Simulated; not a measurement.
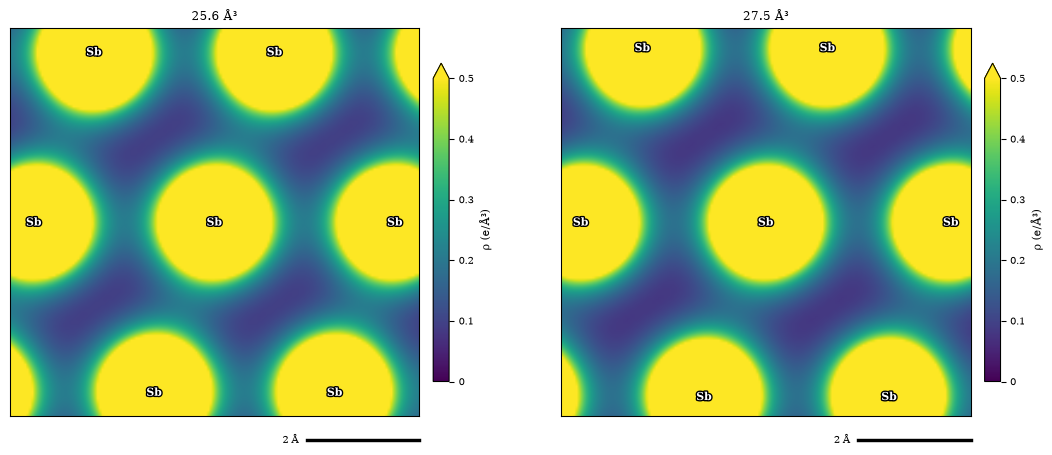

Sb. The valence charge density (pseudo) of cells scaled evenly to different volumes (given per atom above each panel), on the (11̄0) plane of each (indices in the axes of the cell below), at one length scale and on one colour scale.

A structure from a database of computed crystals, not necessarily the ambient phase; computed without spin polarisation.

The calculation used DFT, r2SCAN, PAW with the program's default frozen-core files, scalar-relativistic.

The largest cell:

```cif
data_structure
_symmetry_space_group_name_H-M 'P 1'
_symmetry_Int_Tables_number 1
_cell_length_a 3.2944
_cell_length_b 3.2944
_cell_length_c 3.2944
_cell_angle_alpha 109.471
_cell_angle_beta 109.471
_cell_angle_gamma 109.471
_cell_volume 27.52
loop_
_atom_site_label
_atom_site_type_symbol
_atom_site_fract_x
_atom_site_fract_y
_atom_site_fract_z
_atom_site_occupancy
Sb1 Sb 0.00000 0.00000 0.00000 1
```

| volume (Å³/atom) | Sb–Sb contact in the plane (Å) | ρ at its midpoint (e/Å³) | pressure (GPa) | 
| --- | --- | --- | --- |
| 25.56 | 3.214 | 0.210 | 3.9 | 
| 26.21 | 3.241 | ? | ? | 
| 27.52 | 3.294 | 0.187 | −1.3 | 

**What values belong in the row with question marks?**

Over the known rows ln ρ falls by 1.45 per Å of Sb–Sb distance (the line through the two), which gives 0.202 e/Å³ at 3.241 Å; the calculation gives 0.202 e/Å³. For the pressure, a straight line in volume between the neighbouring rows gives 2.2 GPa; the calculation gives 1.9.

Timing: 3 timed runs behind this took 5.1 to 11 s of wall time each, on one thread of Arm Neoverse V1. Launch command: `dft run input.yaml --threads 1 --pin off --max-ram 2048MiB --backend cpu --events-out ev --progress --plain --runs-dir out`. The hosts were shared, and the program was a development build.
